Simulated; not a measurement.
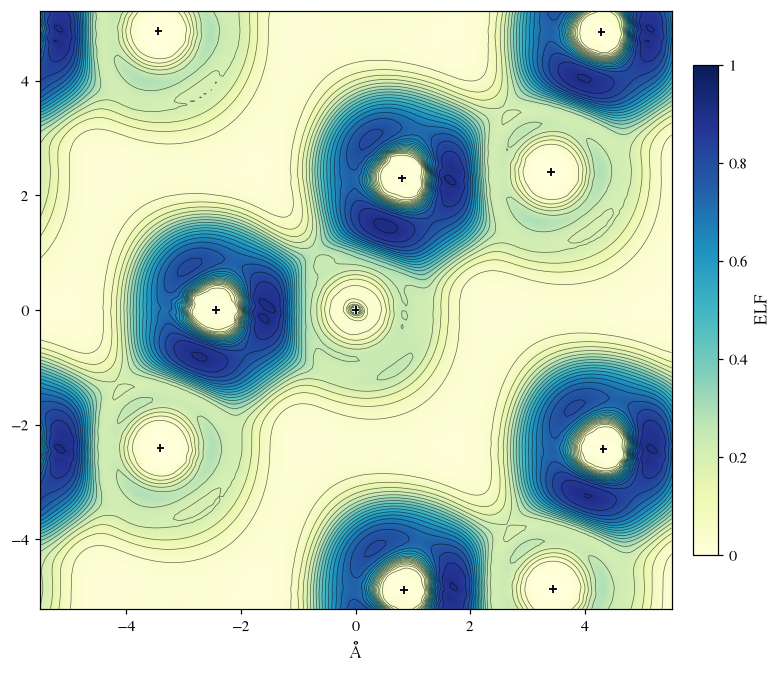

The electron localisation function on a plane through atoms (crosses mark nuclei in the plane).

All numbers below come from DFT PBE, scalar-relativistic, plane waves, PAW.

Candidates:
A. In₁₅GaP₁₆ (cell charge +1, with a compensating background) (cell with a defect), a = 10.32 Å, b = 10.32 Å, c = 10.32 Å, α = 109.47°, β = 109.47°, γ = 109.47°. Spin-polarised.
B. SiC, a = 7.38 Å, b = 7.38 Å, c = 7.38 Å, α = 77.90°, β = 77.90°, γ = 77.90°. Space group P6₃mc; a cell that goes back to a database of computed crystals (as listed there, or changed since), not necessarily the ambient phase.
C. LiZn₈S₈ (cell charge +1, with a compensating background) (cell with a defect), a = 7.70 Å, b = 7.70 Å, c = 7.70 Å, α = 60.00°, β = 60.00°, γ = 60.00°. 

Which system is this?

Candidate A: In₁₅GaP₁₆ on the (011̄) plane of the calculation cell, which holds Ga, In and P. Ga–P (2.43 Å): the ELF peaks at about 0.90 between the atoms. In–P (2.59 Å): the ELF peaks at about 0.90 in the valence shell of P, 0.9 Å from its nucleus, and is about 0.55 at the midpoint.

Wall-clock times: PBE single point (36 atoms), 4.4 s; PBE relaxation (2 runs, 17 to 32 atoms), 19 s to 1.7 min each. They ran on 4 threads of Arm Neoverse V1. Each time covers all that its run computed. The hosts were shared, so the times are rough. The program was a development build.
